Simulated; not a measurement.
# Run report: W14Se27, geometry relaxation (part 2 of 3)

The same run, continued: W14Se27 (defect cell, 41 atoms in the cell); DFT PBE, scalar-relativistic, plane waves, PAW, no spin polarisation; cutoff 420 eV, 2×2×2 k-mesh, Gaussian smearing of 0.01 eV. The structure derives from a Materials Project entry. It belongs to a series of runs on one base structure; here: Se vacancy (site f), charge +0, atoms relaxed at the host's cell.

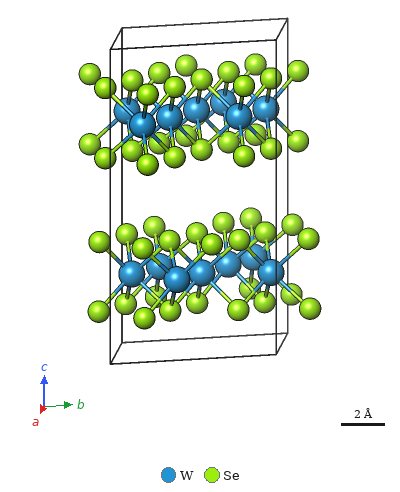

The geometry at step 5 of the log (ball-and-stick view of the cell of the calculation, seen at an oblique angle; bonded neighbours outside the cell are drawn too).

### Output, continued
```
--- Forces (eV/Å), atoms counted from 1 ---
  atom   1  W      0.00348059    -0.00262654    -0.00251571
  atom   2  W      0.00364473     0.00037164    -0.00274943
  atom   3  W     -0.00150051    -0.00334225    -0.00274943
  atom   4  W      0.00053435     0.00432755    -0.00251571
  atom   5  W     -0.00214422     0.00297060    -0.00274943
  atom   6  W     -0.00401495    -0.00170101    -0.00251571
  atom   7  W     -0.00000000    -0.00000000    -0.00385962
  atom   8  W      0.00000000    -0.00000000    -0.00111210
  atom   9  W     -0.00005141    -0.00005910    -0.00161925
  atom  10  W     -0.00016937     0.00005719    -0.00170872
  atom  11  W      0.00007689    -0.00001497    -0.00161925
  atom  12  W     -0.00002548     0.00007407    -0.00161925
  atom  13  W      0.00003515    -0.00017527    -0.00170872
  atom  14  W      0.00013422     0.00011808    -0.00170872
  atom  15  Se    -0.00147740    -0.00019791     0.00192548
  atom  16  Se    -0.00263556    -0.00244283     0.00414516
  atom  17  Se     0.00091009    -0.00118051     0.00192548
  atom  18  Se     0.00056731     0.00137842     0.00192548
  atom  19  Se     0.00343333    -0.00106105     0.00414516
  atom  20  Se    -0.00079777     0.00350388     0.00414516
  atom  21  Se     0.00025221    -0.00015711    -0.00004725
  atom  22  Se     0.00004823     0.00000654     0.00072391
  atom  23  Se    -0.00001845    -0.00004504     0.00072391
  atom  24  Se     0.00000996     0.00029697    -0.00004725
  atom  25  Se    -0.00002978     0.00003850     0.00072391
  atom  26  Se    -0.00026217    -0.00013986    -0.00004725
  atom  27  Se     0.00000000    -0.00000000     0.00069729
  atom  28  Se    -0.00000000     0.00000000    -0.00811484
  atom  29  Se    -0.00090904    -0.00033661     0.00225749
  atom  30  Se    -0.00274545    -0.00032218     0.00192737
  atom  31  Se     0.00074604    -0.00061894     0.00225749
  atom  32  Se     0.00016300     0.00095556     0.00225749
  atom  33  Se     0.00165174    -0.00221654     0.00192737
  atom  34  Se     0.00109371     0.00253872     0.00192737
  atom  35  Se    -0.00002670     0.00008308     0.00066633
  atom  36  Se     0.00002536     0.00005070     0.00074425
  atom  37  Se     0.00003123    -0.00004731     0.00074425
  atom  38  Se    -0.00005860    -0.00006467     0.00066633
  atom  39  Se    -0.00005659    -0.00000339     0.00074425
  atom  40  Se     0.00008530    -0.00001841     0.00066633
  atom  41  Se     0.00000000    -0.00000000     0.00115497
  max |Σ_I F_I| component: 1.46e-5 eV/Å
--- Band table (eV) ---
  k-point 0: bands = ["-64.4373", "-64.4332", "-64.4332", "-64.4280", "-64.4214", "-64.4214", "-64.3810", "-64.3734", "-64.3734", "-64.3733", ... 167 levels left out ..., "-28.6014", "-28.5980", "-28.5980", "-28.5980", "-28.5978", "-28.5978", "-28.5978", "-28.5813", "-28.5813", "-28.5666", "-28.5379", "-28.5379", "-28.5254", "-28.5254", "-5.0642", "-4.9676", "-3.8419", "-3.7544", "-3.5635", "-3.5635", "-3.5126", "-3.5126", "-3.4870", "-3.4807", "-3.4787", "-3.4787", "-3.4775", "-3.4775", "-3.4648",
      "-3.2582", "-3.1119", "-3.1119", "-3.0549", "-3.0549", "-3.0534", "-3.0507", "-3.0479", "-3.0479", "-3.0090", "-3.0090", "-2.9550", "3.4105", "3.6676", "4.0015", "4.1815", "4.1815", "4.1859", "4.1940", "4.1940", "4.1972", "4.2191", "4.2242", "4.2242", "4.4337", "4.4337", "4.9902", "5.1119", "5.1119", "5.1121", "5.1175", "5.1175", "5.1207", "5.1561", "5.1561", "5.1626", "5.2933", "5.2933", "5.3074", "5.3074",
      "5.3211", "5.3886", "5.4411", "5.4411", "5.4689", "5.4689", "5.4747", "5.6992", "5.6992", "5.8984", "6.3386", "6.3386", "6.3493", "6.3819", "6.3819", "6.3964", "6.4661", "6.4661", "6.4871", "6.6003", "6.7635", "6.7635", "7.1444", "7.1848", "7.2177", "7.2177", "7.2856", "7.2856", "7.3123", "7.3123", "7.3124", "7.3135", "7.3135", "7.3146", "7.4110", "7.4110", "7.4707", "7.7502", "7.7502", "7.8386",
      "7.8386", "7.8525", "7.8807", "7.8900", "7.8959", "7.8959", "7.9163", "7.9163", "8.0728", "8.1870", "8.1870", "8.3913", "8.3913", "8.7045", "8.7055", "8.7055", "8.7861", "8.9274", "8.9274", "8.9279", "8.9285", "8.9285", "8.9291", "9.0189", "9.0189", "9.0427", "9.2564", "9.6017", "10.8675", "10.8675", "11.3652", "11.3652", "11.4093", "11.4636", "11.4636", "11.4671", "11.6617", "11.7245", "11.7245", "11.7913",
      "11.7913", "11.9296", "12.0548", "12.1474", "12.1474", "12.1693", "12.1693", "12.1725", "12.1804", "12.1967", "12.1967", "12.2876", "12.3226", "12.3226", "12.4149", "12.4332", "12.4332", "12.4933", "12.4933", "12.5206", "12.5206", "12.6011", "12.6011", "12.6103", "12.6835", "12.6835", "12.7774", "12.7841", "12.7841", "12.8883", "12.8883", "13.1170", "13.4563", "13.4563", "13.7422", "13.7422", "13.7870", "13.8073", "13.9036", "13.9769",
      "13.9769", "14.0806", "14.0806", "14.1264", "14.5796", "15.0577", "15.4812", "15.4918", "15.4918", "15.7350", "15.7350"]
  k-point 1: bands = ["-64.4373", "-64.4332", "-64.4332", "-64.4280", "-64.4214", "-64.4214", "-64.3810", "-64.3734", "-64.3734", "-64.3733", ... 167 levels left out ..., "-28.6014", "-28.5980", "-28.5980", "-28.5980", "-28.5978", "-28.5978", "-28.5978", "-28.5813", "-28.5813", "-28.5666", "-28.5379", "-28.5379", "-28.5254", "-28.5254", "-5.0622", "-4.9702", "-3.8329", "-3.7629", "-3.5624", "-3.5624", "-3.5098", "-3.5098", "-3.4821", "-3.4809", "-3.4809", "-3.4807", "-3.4803", "-3.4803", "-3.4703",
      "-3.2582", "-3.1089", "-3.1089", "-3.0518", "-3.0512", "-3.0512", "-3.0506", "-3.0502", "-3.0502", "-3.0122", "-3.0122", "-2.9562", "3.4939", "3.5730", "4.0011", "4.1956", "4.1956", "4.1958", "4.1959", "4.1959", "4.1960", "4.2087", "4.2103", "4.2103", "4.4319", "4.4319", "4.9891", "5.1087", "5.1087", "5.1089", "5.1106", "5.1106", "5.1136", "5.1435", "5.1435", "5.1535", "5.3381", "5.3381", "5.3749", "5.3749",
      "5.3932", "5.3985", "5.3985", "5.4024", "5.4037", "5.4037", "5.4073", "5.7013", "5.7013", "5.8939", "6.3958", "6.3958", "6.3958", "6.3984", "6.3984", "6.3988", "6.4222", "6.4222", "6.4526", "6.6187", "6.7582", "6.7582", "7.1658", "7.2179", "7.2179", "7.2856", "7.2856", "7.3118", "7.3119", "7.3119", "7.3128", "7.3128", "7.3129", "7.4071", "7.4103", "7.4103", "7.4620", "7.5488", "7.7554", "7.7554",
      "7.8657", "7.8657", "7.8802", "7.8811", "7.8811", "7.8818", "7.8842", "7.8842", "8.0522", "8.1867", "8.1867", "8.3913", "8.3913", "8.6982", "8.7059", "8.7059", "8.7776", "8.9282", "8.9282", "8.9285", "8.9289", "8.9289", "8.9290", "9.0194", "9.0194", "9.1010", "9.3891", "9.5096", "10.8721", "10.8721", "11.4411", "11.5147", "11.5147", "11.5316", "11.5333", "11.5333", "11.5420", "11.5420", "11.6187", "11.6868",
      "11.6868", "11.8221", "12.0569", "12.1558", "12.1558", "12.1659", "12.1669", "12.1669", "12.1706", "12.1706", "12.1723", "12.2689", "12.2988", "12.2988", "12.5204", "12.5204", "12.5359", "12.5359", "12.5601", "12.6168", "12.6168", "12.6615", "12.6701", "12.6701", "12.6748", "12.6748", "12.6837", "12.6837", "12.6893", "12.8137", "12.8137", "13.0946", "13.4918", "13.4918", "13.8752", "13.8752", "13.8831", "13.9120", "13.9125", "13.9125",
      "13.9186", "13.9186", "13.9760", "14.0685", "14.2952", "15.0064", "15.5808", "15.5808", "15.5966", "15.8437", "15.8437"]
  k-point 2: bands = ["-64.4364", "-64.4341", "-64.4333", "-64.4282", "-64.4213", "-64.4212", "-64.3783", "-64.3781", "-64.3745", "-64.3744", ... 167 levels left out ..., "-28.6027", "-28.5962", "-28.5930", "-28.5928", "-28.5871", "-28.5784", "-28.5782", "-28.5778", "-28.5765", "-28.5662", "-28.5549", "-28.5547", "-28.5386", "-28.5272", "-4.5787", "-4.5713", "-4.5471", "-4.4535", "-3.8318", "-3.7817", "-3.7770", "-3.7026", "-3.5990", "-3.5888", "-3.5451", "-3.4716", "-3.2322", "-3.2010", "-3.1907",
      "-3.1855", "-3.1545", "-3.0866", "-3.0480", "-2.9971", "-2.9968", "-2.9664", "-2.9127", "-2.8614", "-2.8149", "-2.8139", "-2.7609", "3.3656", "3.4717", "3.9873", "3.9896", "4.0102", "4.0313", "4.0703", "4.0838", "4.2320", "4.2764", "4.3499", "4.3609", "4.4039", "4.4771", "4.4861", "4.4880", "4.5416", "4.5981", "4.7725", "4.9246", "5.0909", "5.1488", "5.2674", "5.2977", "5.4061", "5.4341", "5.4385", "5.4852",
      "5.5515", "5.5855", "5.6292", "5.6646", "5.7680", "5.8138", "5.9761", "6.0156", "6.0159", "6.1965", "6.2747", "6.3225", "6.3521", "6.3618", "6.3982", "6.4145", "6.4287", "6.5025", "6.5816", "6.6612", "6.7064", "6.7565", "6.7804", "6.8092", "6.8543", "6.9330", "7.0304", "7.2329", "7.4298", "7.4428", "7.4604", "7.4632", "7.4710", "7.4798", "7.4945", "7.5897", "7.6420", "7.6821", "7.7016", "7.7052",
      "7.7055", "7.8117", "7.8874", "7.9315", "7.9319", "7.9584", "8.0115", "8.0807", "8.2501", "8.4145", "8.4552", "8.4984", "8.5933", "8.6407", "8.6533", "8.6778", "8.7020", "8.7068", "8.7182", "8.9103", "8.9716", "9.0382", "9.0721", "9.1624", "9.2528", "9.3141", "9.3319", "9.3559", "10.6596", "10.8268", "11.3839", "11.4294", "11.4472", "11.4824", "11.5184", "11.5783", "11.5867", "11.6152", "11.7064", "11.7557",
      "11.8344", "11.9368", "11.9602", "11.9631", "11.9673", "11.9950", "12.0345", "12.0740", "12.0897", "12.1399", "12.1529", "12.1544", "12.2117", "12.2334", "12.2854", "12.3432", "12.3996", "12.4711", "12.5186", "12.5527", "12.6469", "12.6544", "12.7189", "12.7530", "12.8012", "12.8601", "12.9134", "12.9298", "13.0239", "13.1361", "13.2221", "13.2630", "13.2768", "13.3544", "13.5806", "13.6840", "13.7834", "13.8332", "13.8729", "13.8931",
      "13.9175", "13.9779", "14.1350", "14.1493", "14.2847", "14.8366", "14.8806", "14.9564", "15.0397", "15.1009", "15.3832"]
  k-point 3: bands = ["-64.4364", "-64.4341", "-64.4333", "-64.4282", "-64.4213", "-64.4212", "-64.3783", "-64.3781", "-64.3745", "-64.3744", ... 167 levels left out ..., "-28.6027", "-28.5962", "-28.5930", "-28.5928", "-28.5871", "-28.5784", "-28.5782", "-28.5778", "-28.5765", "-28.5662", "-28.5549", "-28.5547", "-28.5386", "-28.5272", "-4.5703", "-4.5699", "-4.5561", "-4.4554", "-3.8294", "-3.7805", "-3.7800", "-3.7038", "-3.5863", "-3.5855", "-3.5574", "-3.4750", "-3.2248", "-3.1981", "-3.1973",
      "-3.1859", "-3.1556", "-3.0878", "-3.0477", "-2.9973", "-2.9970", "-2.9661", "-2.9125", "-2.8613", "-2.8145", "-2.8141", "-2.7611", "3.3695", "3.4674", "3.9914", "3.9918", "4.0415", "4.0779", "4.1138", "4.1152", "4.1662", "4.1823", "4.3615", "4.3629", "4.3665", "4.4710", "4.4870", "4.4872", "4.5400", "4.5958", "4.7721", "4.9233", "5.1301", "5.1775", "5.1899", "5.2474", "5.4428", "5.4578", "5.4830", "5.4836",
      "5.5140", "5.6196", "5.6204", "5.6254", "5.7679", "5.8154", "5.9803", "6.0154", "6.0160", "6.1997", "6.2944", "6.3302", "6.3342", "6.3839", "6.4119", "6.4178", "6.4409", "6.6122", "6.6142", "6.6614", "6.6815", "6.7344", "6.7851", "6.7858", "6.8110", "6.9258", "7.0290", "7.2304", "7.4371", "7.4535", "7.4581", "7.4593", "7.4635", "7.4641", "7.4945", "7.5847", "7.6395", "7.6812", "7.7039", "7.7054",
      "7.7076", "7.8616", "7.8822", "7.8834", "7.9313", "7.9397", "8.0016", "8.0805", "8.2940", "8.4027", "8.4089", "8.4595", "8.5785", "8.6141", "8.6432", "8.6774", "8.7011", "8.7073", "8.7080", "8.9732", "8.9952", "9.0453", "9.0689", "9.1569", "9.2578", "9.3262", "9.3266", "9.3442", "10.6633", "10.8354", "11.4514", "11.4995", "11.5149", "11.5312", "11.5617", "11.5836", "11.5839", "11.6041", "11.6144", "11.6572",
      "11.7221", "11.8701", "11.9670", "11.9743", "11.9895", "11.9917", "12.0433", "12.0748", "12.1016", "12.1091", "12.1371", "12.1592", "12.2047", "12.2390", "12.2909", "12.3353", "12.5121", "12.5499", "12.6028", "12.6458", "12.6651", "12.6716", "12.6811", "12.6992", "12.7260", "12.7732", "12.9029", "12.9067", "13.0333", "13.1466", "13.2624", "13.2661", "13.2731", "13.3292", "13.4426", "13.7254", "13.7894", "13.7911", "13.8716", "13.9618",
      "13.9847", "14.0134", "14.0907", "14.1015", "14.1140", "14.8506", "14.9836", "15.0321", "15.0479", "15.1302", "15.4977"]
--- Relaxed structure (5 steps of the walk, 5 accepted, 0 SCFs on fresh bases) ---
  F+E_penalty+E_count = -293073.46594429 eV   max|allowed force component| = 8.115e-3 eV/Å
  atoms:
    - { symbol: W, position: [0.3187090704122353, 0.6631394422040755, 0.2508918491152242] }
    - { symbol: W, position: [0.6220537123423098, 0.5255847197944863, 0.247861408636388] }
    - { symbol: W, position: [0.18870099449331854, 0.23932613540635977, 0.247861408636388] }
    - { symbol: W, position: [0.9158589432211084, 0.3955766438755697, 0.2508918491152242] }
    - { symbol: W, position: [0.474959578881445, 0.09223200194549519, 0.247861408636388] }
    - { symbol: W, position: [0.051146272083729516, 0.7984267710666964, 0.2508918491152242] }
    - { symbol: W, position: [0.7619047619056911, 0.9523809523821138, 0.24604984927689666] }
    - { symbol: W, position: [0.09523809523902443, 0.6190476190487805, 0.7510932540180456] }
    - { symbol: W, position: [0.38095220335228236, 0.4761979862573555, 0.7511855612116981] }
    - { symbol: W, position: [0.9523873288612019, 0.19050066040837976, 0.7511806437890479] }
    - { symbol: W, position: [0.6666743543343416, 0.3333335109355226, 0.7511855612116981] }
    - { symbol: W, position: [0.23808772803044942, 0.0476113599534634, 0.7511855612116981] }
    - { symbol: W, position: [0.8095419029764459, 0.7618983854266028, 0.7511806437890479] }
    - { symbol: W, position: [0.5237850538794252, 0.9047438113113588, 0.7511806437890479] }
    - { symbol: Se, position: [0.3761169003651592, 0.479543764012732, 0.13785180524168095] }
    - { symbol: Se, position: [0.9547571048876515, 0.20204910863143372, 0.13675655177132498] }
    - { symbol: Se, position: [0.6748554350768412, 0.33816881392264575, 0.13785180524168095] }
    - { symbol: Se, position: [0.2347419502750728, 0.03943027921096365, 0.13785180524168095] }
    - { symbol: Se, position: [0.8187205751730506, 0.7595286094001535, 0.13675655177132498] }
    - { symbol: Se, position: [0.5122366056563712, 0.8955651391147543, 0.13675655177132498] }
    - { symbol: Se, position: [0.3333886076806789, 0.6666717033968933, 0.6395961496767183] }
    - { symbol: Se, position: [0.619037362719814, 0.5238027885506324, 0.639635757871333] }
    - { symbol: Se, position: [0.19048292573717254, 0.23809171702771803, 0.639635757871333] }
    - { symbol: Se, position: [0.9047116671454827, 0.38089710660712595, 0.6395961496767183] }
    - { symbol: Se, position: [0.4761939972600869, 0.09524835156799097, 0.639635757871333] }
    - { symbol: Se, position: [0.04761401089091155, 0.8095740471423222, 0.6395961496767183] }
    - { symbol: Se, position: [0.7619047619056911, 0.9523809523821138, 0.6396425639805174] }
    - { symbol: Se, position: [0.09523809523902443, 0.6190476190487805, 0.3682133062005603] }
    - { symbol: Se, position: [0.38120978193313576, 0.4788036378815217, 0.35901777983349986] }
    - { symbol: Se, position: [0.9494296031571177, 0.19141156286877936, 0.3584938968849662] }
    - { symbol: Se, position: [0.6690224273776544, 0.33307593235466915, 0.35901777983349986] }
    - { symbol: Se, position: [0.23548207640628316, 0.045263286910150566, 0.35901777983349986] }
    - { symbol: Se, position: [0.8134105311409299, 0.7648561111306873, 0.3584938968849662] }
    - { symbol: Se, position: [0.5228741514190256, 0.900875183146875, 0.3584938968849662] }
    - { symbol: Se, position: [0.33324822737986975, 0.6666433174914493, 0.862713833606307] }
    - { symbol: Se, position: [0.6190613532180073, 0.5238148106001281, 0.8627497144166535] }
    - { symbol: Se, position: [0.19047090368767675, 0.23810368547641553, 0.8627497144166535] }
    - { symbol: Se, position: [0.9048236615408479, 0.3810374869079352, 0.862713833606307] }
    - { symbol: Se, position: [0.47618202881138927, 0.0952243610697977, 0.8627497144166535] }
    - { symbol: Se, position: [0.04764239679635568, 0.8094620527469569, 0.862713833606307] }
    - { symbol: Se, position: [0.7619047619056911, 0.9523809523821138, 0.8627392202594545] }
```

Timing: the PBE relaxation behind this (41 atoms in its input) took 4.2 min on 4 threads of Arm Neoverse V2, with a peak memory of 6 GiB. The command was `dft run input.yaml --threads 4 --pin off --max-ram 10240MiB --backend cpu --events-out ev --progress --plain --runs-dir out`. The machine was shared, so the time is rough. The program was a development build.
